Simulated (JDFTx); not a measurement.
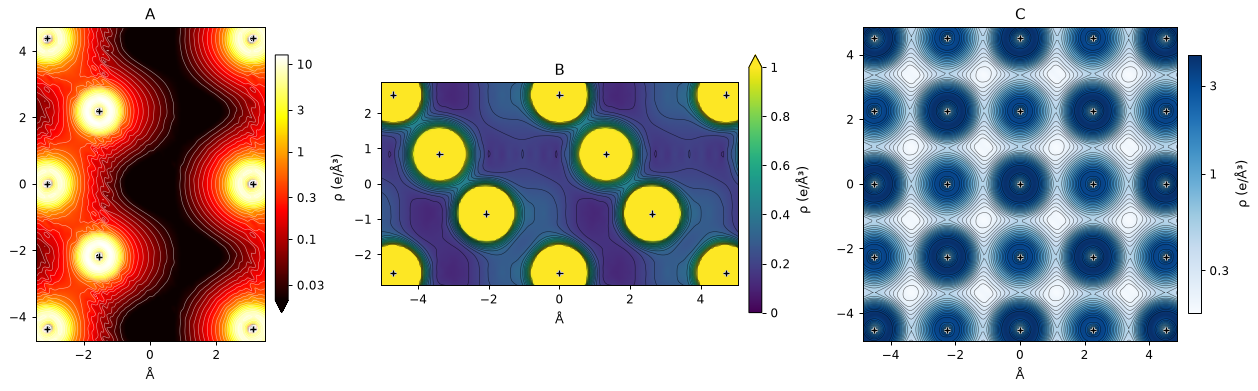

The valence charge density (pseudo) of 3 systems, each on a plane through atoms (crosses mark nuclei in the plane).

Theory: JDFTx 1.7.0 (patched build), Kohn-Sham DFT of a periodic cell, PBE, PseudoDojo-SR-PBE-0.5-standard.

System 1: Ti2O, the (110) plane of the conventional cell. Space group P-3m1; not relaxed (largest force 1.1 eV/Å); computed pressure about 12 GPa in this cell.

```
Ti O
1.0
     2.91940    0.00000    0.00000
    -1.45970    2.52827    0.00000
     0.00000    0.00000    4.71300
Ti O
2 1
Cartesian
  0.0000 1.6855 3.3993
  1.4597 0.8427 1.3137
  0.0000 0.0000 0.0000
```

System 2: HfN, the (010) plane of the conventional cell. Space group Fm-3m; computed pressure about 6 GPa in this cell.

System 3: GaSb, the (011) plane of the conventional cell. Space group F-43m.

Question: Match each panel to its system.

Answer: Panel A is system 3, GaSb: the plane holds Sb and Ga. Ga–Sb (2.68 Å): ρ at the midpoint is about 0.41 e/Å³. Panel B is system 1, Ti2O: the plane holds Ti and O. Ti–O (2.14 Å): ρ at the midpoint is about 0.43 e/Å³. Panel C is system 2, HfN: the plane holds Hf and N. Hf–N (2.26 Å): the density is about 0.47 e/Å³ at the midpoint.

Wall-clock times: PBE equation of state (2 runs, 2 atoms), 20 s to 2.7 min each; PBE single point (3 atoms), 6.3 min. They ran on one thread of various AMD EPYC and Arm Neoverse processors. Launch command of the longest: `jdftx -c 1 -i Ti2O.in -o Ti2O.out`. This isn't a like-for-like benchmark. The hosts were shared with other jobs, which can slow a run.
